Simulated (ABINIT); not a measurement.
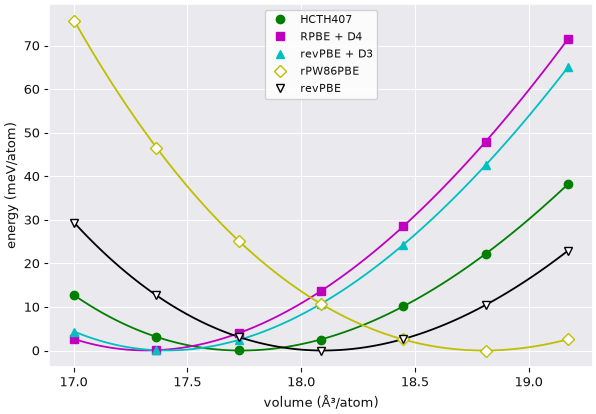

How it was computed, with ABINIT 10.8.3: plane-wave DFT, no spin polarisation; energies at scaled volumes of the given cell, shape and fractions fixed, counted from the fit's minimum, third-order Birch-Murnaghan fit. All runs: no spin polarisation.

- k mesh: 9×9×9
- occupations: Fermi–Dirac
- smearing width: 0.05 eV
- potentials: JTH PAW PBE v2.0
- wave cutoff: 544.2 eV

Figure. Energy against volume, with one curve for each functional, for ZrS (space group Fm-3m).

The fitted equilibrium volumes, smallest first, are RPBE + D4 17.320, revPBE + D3 17.410, HCTH407 17.737, revPBE 18.096, rPW86PBE 18.803 Å³/atom. The fitted bulk moduli, smallest first, are rPW86PBE 117.7, HCTH407 123.0, revPBE 127.2, RPBE + D4 139.2, revPBE + D3 139.8 GPa.

Note: pressures at fixed basis lie under the slope of the energies.

Run times: 5 timed runs behind this (inputs of 2 atoms) took 83 s to 2.5 min of wall time each (median 1.7 min), on one thread of Arm Neoverse V1 or Arm Neoverse V2. The hosts were shared, so the times are rough.
